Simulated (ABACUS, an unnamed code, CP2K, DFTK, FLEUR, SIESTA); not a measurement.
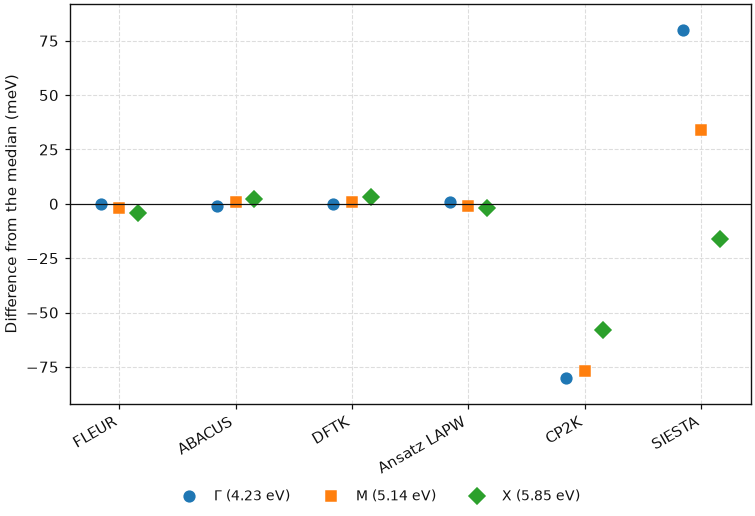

Lowest conduction level at each named k point, counted from the valence-band top at M, for CsCl-type CsBr, space group Pm-3m, 2 atoms in the cell; cubic a = 4.326 Å. Six programs ran PBEsol (no spin polarisation, no spin-orbit coupling) on the same cell and 6×6×6 k mesh. The plot shows each result less the median of the plane-wave and all-electron runs, which the legend gives.

> What spread should one expect between these programs?

The plane-wave and all-electron programs (unnamed-code LAPW, FLEUR, ABACUS and DFTK) agree within 8 meV at these points. CP2K departs by up to −80 meV (at Γ) and SIESTA departs by up to +80 meV (at Γ).

```csv
program,kind,valence electrons,Γ (eV),M (eV),X (eV)
FLEUR,all-electron,–,4.234,5.137,5.846
ABACUS,plane waves,16,4.233,5.140,5.852
DFTK,plane waves,16,4.234,5.140,5.853
unnamed-code LAPW,all-electron,–,4.235,5.138,5.848
CP2K,local basis,16,4.154,5.062,5.792
SIESTA,local basis,16,4.314,5.173,5.834
```

Settings. all-electron, Fermi-Dirac smearing of 0.05 eV (FLEUR MaX-R8.1 (later development tree)). PseudoDojo NC SR 0.4.1 PBEsol standard, 680 eV cutoff, Fermi-Dirac smearing of 0.05 eV (ABACUS 3.10.1). dojo.nc.sr.pbesol.v0_4_1.standard.upf (PBEsol), 789 eV cutoff, Fermi-Dirac smearing of 0.05 eV (DFTK). all-electron LAPW, Fermi-Dirac smearing of 0.05 eV (unnamed code). POTENTIAL_UZH Cs GTH-PBE-q9, Br GTH-PBE-q7; TZVP-MOLOPT-PBE-GTH basis, Fermi-Dirac smearing of 0.05 eV (CP2K 2026.2). PseudoDojo 0.4 standard (PBEsol files), Fermi-Dirac smearing of 0.05 eV (SIESTA 5.4.2).

Spin-orbit coupling is left out, which matters for Cs and Br. LDA, GGA and most meta-GGA functionals understate gaps. CP2K and SIESTA: the basis of atomic orbitals isn't converged, which shifts gaps and empty levels. CP2K: the potentials were made for another functional.

Wall-clock times with 2 atoms in the input: PBEsol single point in the unnamed code, 7.9 s on one thread. The hosts were shared, and the unnamed code was a development build.
